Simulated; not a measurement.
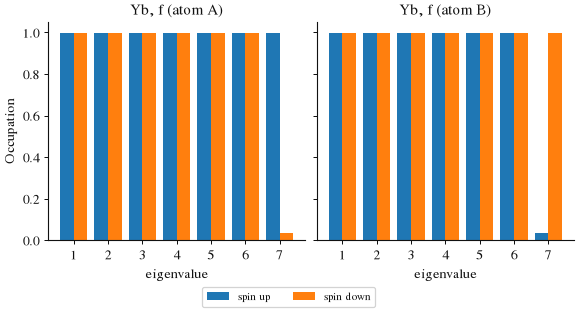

Eigenvalues of the local occupation matrix of the f shell, one panel for each unlike atom (Löwdin-orthogonalised atomic projectors).

System: YbN, space group Fm-3m (No. 225), 4 atoms in the cell, a database entry, rescaled.

```cif
data_structure
_symmetry_space_group_name_H-M 'P 1'
_symmetry_Int_Tables_number 1
_cell_length_a 5.8933
_cell_length_b 3.4025
_cell_length_c 3.4025
_cell_angle_alpha 90.000
_cell_angle_beta 90.000
_cell_angle_gamma 54.736
_cell_volume 55.71
loop_
_atom_site_label
_atom_site_type_symbol
_atom_site_fract_x
_atom_site_fract_y
_atom_site_fract_z
_atom_site_occupancy
Yb1 Yb 0.00000 0.00000 0.00000 1
Yb2 Yb 0.50000 0.00000 0.50000 1
N1 N 0.00000 0.50000 0.50000 1
N2 N 0.50000 0.50000 0.00000 1
```

Level of theory: DFT with r2SCAN, PAW plane waves, U = 3.31 eV, J = 0.98 eV on Yb f, spin-polarised, 4×6×5 k mesh, Fermi-Dirac smearing of 0.1 eV.

**What configuration do these occupations show?**

Counting eigenvalues over 0.6 as filled, Yb (atom A) has 13 filled f states (f¹³), 7 up and 6 down; the eigenvalues sum to 13.0; Yb (atom B) has 13 filled f states (f¹³), 6 up and 7 down; the eigenvalues sum to 13.0. The small eigenvalues come from mixing with neighbours' orbitals.

The cell is at −5 GPa in this functional. Spin-orbit coupling is left out, which matters for Yb.

Cost: the run behind this (4 atoms in its input) took 1.9 min on one thread (processor not recorded). The program was a development build.
